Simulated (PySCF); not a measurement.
# A series of single points on Bi

System: Bi (Im-3m, 1 atom in the cell).
Method: Kohn-Sham DFT of a periodic cell in Gaussian orbitals, PBE, DZVP-MOLOPT-SR/GTH-PBE, no spin polarisation (PySCF 2.14.0).

The 7 runs differ only in the geometry, by an even scaling of the cell at fixed fractional positions. The structure derives from a Materials Project entry.

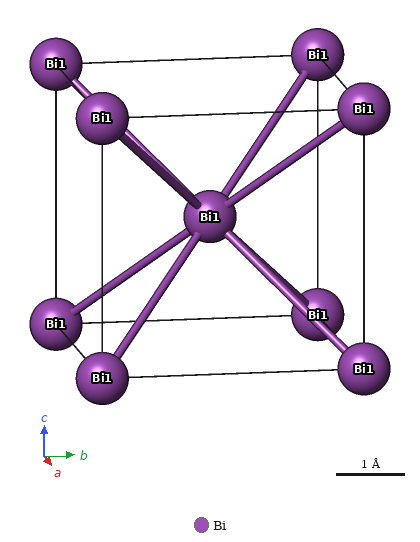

Figure 1. The structure of run 4 (ball-and-stick view of the cell 2 times as large as that of the calculation, set on its symmetry axes, seen slightly off an axis; atoms are numbered from 1 in the order of the input).

### Input of run 4
```python
import json
import numpy as np
from pyscf.pbc import gto, scf, dft, df

cell = gto.Cell()
cell.a = '''
 -1.9814305318    1.9814305318    1.9814305318
  1.9814305318   -1.9814305318    1.9814305318
  1.9814305318    1.9814305318   -1.9814305318'''
cell.atom = '''
Bi   0.0000000000    0.0000000000    0.0000000000'''
cell.unit = 'A'
cell.basis = 'DZVP-MOLOPT-SR-GTH-q5'
cell.pseudo = 'GTH-PBE-q5'
cell.ke_cutoff = 50  # hartree
cell.exp_to_discard = 0.02
cell.precision = 1e-08
cell.space_group_symmetry = True
cell.symmorphic = False
cell.max_memory = 2940  # MB
cell.verbose = 4
cell.build()

res = {}
kpts = cell.make_kpts([10, 10, 10], space_group_symmetry=True, time_reversal_symmetry=True)
cell.space_group_symmetry = False  # the mesh holds the operations; no search on the supercells of the integral code
mf = dft.KRKS(cell, kpts, xc='pbe')
mf = mf.multigrid_numint()
mf = mf.smearing(sigma=0.00183747, method='fermi')  # hartree
mf.conv_tol = 1e-07
mf.max_cycle = 60

mf.kernel()
res.update(converged=bool(mf.converged), e_tot=mf.e_tot, nelec=cell.nelectron, nao=cell.nao, mesh=list(map(int, cell.mesh)), a=cell.lattice_vectors().tolist(), coords=cell.atom_coords().tolist(),
           mo_energy=[np.real(x).tolist() for x in mf.mo_energy], mo_occ=[np.real(x).tolist() for x in mf.mo_occ])
res.update(e_free=mf.e_free, e_zero=mf.e_zero)
res.update(kpts=kpts.kpts_scaled_ibz.tolist(), weights=kpts.weights_ibz.tolist())
res['parts'] = {k: float(np.real(v)) for k, v in mf.scf_summary.items() if np.isscalar(v)}
json.dump(res, open('results.json', 'w'))
if not mf.converged:
    raise SystemExit('SCF not converged')

print('levels (eV)')
for i, kp in enumerate(res['kpts'][:40]):
    print('k %7.4f %7.4f %7.4f  ' % tuple(kp), ' '.join('%.3f' % (x * 27.211386) for x in res['mo_energy'][i][:8]))

mf = mf.to_khf()  # unfold to the whole mesh
kpts = mf.kpts
# Mulliken populations
dm, s = np.asarray(mf.make_rdm1()), np.asarray(mf.get_ovlp())
sites = cell.aoslice_by_atom()[:, 2:]
tot = np.einsum('kij,kji->i', dm, s).real / len(kpts)
res['mulliken'] = [cell.atom_charge(i) - tot[a0:a1].sum() for i, (a0, a1) in enumerate(sites)]
print('Mulliken charges', np.round(res['mulliken'], 5))

# density of states, Gaussians of 0.15 eV
e = np.asarray(mf.mo_energy).real.reshape(1, -1) * 27.211386
ef = mf.get_fermi()
ef = np.max(ef) * 27.211386
x = np.arange(-15, 10.01, 0.1) + round(ef, 1)
dos = np.exp(-((x[:, None, None] - e) / 0.15) ** 2 / 2).sum(-1).T / (0.15 * np.sqrt(2 * np.pi) * len(kpts)) * 2
res.update(dos_e=x.tolist(), dos=dos.tolist())
for a, b in zip(x[::5], dos.T[::5]):
    print('%8.2f' % a, ' '.join('%9.4f' % y for y in b))

# density on a uniform mesh
grids = dft.gen_grid.UniformGrids(cell)
grids.mesh = [19, 19, 19]
grids.build()
ni = dft.numint.KNumInt()
rho = [ni.get_rho(cell, x, grids, kpts) for x in [dm]]
np.save('rho.npy', np.reshape(rho, (-1, *grids.mesh)))
res['done'] = True
json.dump(res, open('results.json', 'w'))
```

Command:
```bash
OMP_NUM_THREADS=2 python -u run.py > log
```

Run 2 has the same physical settings and fractional positions; its lattice vectors (Å) are:
```
  -1.954651    1.954651    1.954651
   1.954651   -1.954651    1.954651
   1.954651    1.954651   -1.954651
```

### Results, with one run withheld

| run | volume per atom (Å³) | free energy per atom, from the lowest run given (meV) |
| --- | --- | --- |
| 1 | 29.250 | 53.66 |
| 2 | 29.872 | ? |
| 3 | 30.495 | 16.47 |
| 4 | 31.117 | 6.31 |
| 5 | 31.739 | 1.00 |
| 6 | 32.362 | 0.00 |
| 7 | 32.984 | 2.83 |

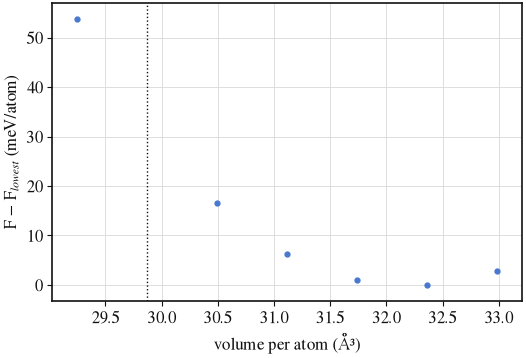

Figure 2. Free energy per atom of the runs given; the dotted line marks run 2.

Fit the runs given and predict run 2.

A cubic polynomial in V^(−2/3) (the Birch–Murnaghan form), fitted to the 6 runs given, misses them by at most 0.01 meV per atom. With x = V^(−2/3) − 0.10072 Å⁻², it reads F = 4.4376 + 4766 x + 1.2522e+06 x² + 5.2789e+06 x³ (meV per atom). At run 2 it gives 32.04 meV per atom, and the run itself gives 32.04. The fit has its minimum at 32.204 Å³ per atom, where V d²F/dV² gives 52.7 GPa: the bulk modulus at this level, since symmetry fixes the shape and the positions.

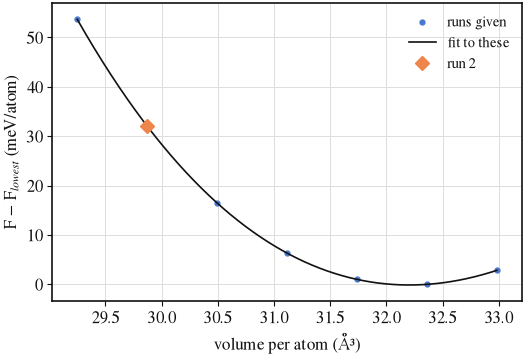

Figure 3. The fit and the withheld run.

### Output, shortened to warnings, some set-up lines, iterations and results (run 2)
```
k-points in IBZ                         weights
[...]
cycle= 1 E= -5.52947650136837  delta_E= -0.0198  |g|= 0.0522  |ddm|= 13.3
cycle= 2 E= -5.52955334012004  delta_E= -7.68e-05  |g|= 0.00341  |ddm|= 0.519
cycle= 3 E= -5.52955271365497  delta_E= 6.26e-07  |g|= 4.17e-05  |ddm|= 0.0315
cycle= 4 E= -5.52955272234558  delta_E= -8.69e-09  |g|= 1.07e-07  |ddm|= 0.000369
    sigma = 0.00183747  Optimized mu = 0.27856646784  entropy = 0.125629635574
nelec by numeric integration = 5.00000000000001
    Total E(T) = -5.52955272234423  Free energy = -5.52978356303071  E0 = -5.52966814268747
Extra cycle  E= -5.52955272234423  delta_E= 1.34e-12  |g|= 5.17e-09  |ddm|= 1.29e-06
converged SCF energy = -5.52955272234423
levels (eV)
k  0.0000  0.0000  0.0000   -6.164 12.922 12.922 12.922 19.768 19.768 19.768 22.842
k  0.5000  0.5000 -0.0000   -2.957 2.224 9.291 11.272 14.098 15.529 24.934 26.010
k  0.5000  0.5000  0.5000   -0.613 5.712 5.712 5.712 11.135 11.135 31.534 31.534
k  0.6000  0.4000  0.0000   -3.538 3.216 9.525 11.415 14.388 15.766 23.825 24.855
k  0.6000  0.5000  0.5000   -0.950 5.114 5.938 6.196 11.669 12.212 27.736 28.491
k  0.6000  0.6000  0.4000   -1.339 5.350 6.164 6.164 11.542 13.722 27.443 27.443
k  0.7000  0.3000  0.0000   -4.579 5.469 10.202 11.804 15.313 16.491 22.754 22.980
k  0.7000  0.5000  0.4000   -1.469 4.644 5.564 7.529 12.641 14.101 23.468 27.970
k  0.7000  0.5000  0.5000   -1.660 4.016 6.594 7.323 13.298 14.873 23.140 24.965
k  0.7000  0.6000  0.4000   -2.132 4.736 6.820 7.277 12.666 16.509 23.400 24.854
k  0.7000  0.7000  0.3000   -3.044 5.947 7.475 7.475 12.844 19.236 23.881 23.881
k  0.7000  0.7000  0.6000   -2.490 3.607 4.857 10.069 17.011 20.082 22.229 27.171
k  0.8000  0.2000  0.0000   -5.467 8.284 11.227 12.319 16.994 17.693 21.646 22.376
k  0.8000  0.4000  0.4000   -1.829 4.467 4.467 9.480 15.333 15.333 19.300 29.270
k  0.8000  0.5000  0.4000   -2.153 3.795 6.023 9.134 14.590 17.188 19.688 25.388
k  0.8000  0.5000  0.5000   -2.340 3.055 7.596 8.728 15.530 18.648 19.340 22.475
k  0.8000  0.6000  0.3000   -2.948 4.852 6.874 8.994 13.984 18.907 20.757 24.379
k  0.8000  0.6000  0.4000   -2.874 3.948 7.822 8.808 14.946 19.361 19.603 23.084
k  0.8000  0.6000  0.6000   -2.627 2.898 6.258 10.216 16.200 19.536 23.496 24.817
k  0.8000  0.7000  0.3000   -3.864 5.933 8.480 8.991 14.507 20.385 20.593 23.512
k  0.8000  0.7000  0.5000   -3.127 3.641 6.641 10.376 16.347 19.048 23.237 25.351
k  0.8000  0.8000  0.2000   -4.726 7.865 9.489 9.489 15.363 21.559 21.559 21.725
k  0.8000  0.8000  0.4000   -4.080 5.164 7.893 10.830 16.608 18.345 23.332 23.485
k  0.8000  0.8000  0.7000   -2.370 4.054 5.335 6.242 22.698 23.120 26.151 27.635
k  0.8000  0.8000  0.8000   -2.681 3.883 6.436 6.436 22.067 22.067 25.687 26.870
k  0.9000  0.1000  0.0000   -6.029 11.212 12.348 12.754 18.967 19.081 20.890 21.006
k  0.9000  0.4000  0.4000   -2.277 3.512 5.075 10.870 16.203 17.730 19.069 26.731
k  0.9000  0.5000  0.3000   -2.715 3.842 5.792 10.811 16.424 16.659 20.798 25.624
k  0.9000  0.5000  0.4000   -2.718 3.051 7.108 10.463 15.682 17.856 21.007 23.411
[...]
```

Notes: Spin–orbit coupling is left out, which matters for Bi.

Time and hardware: 7 timed runs behind this took 83 s to 2 min of wall time each (median 1.8 min), on 2 threads of Intel Xeon at 2.5 GHz (Skylake/Cascade Lake). The hosts were shared with other jobs.
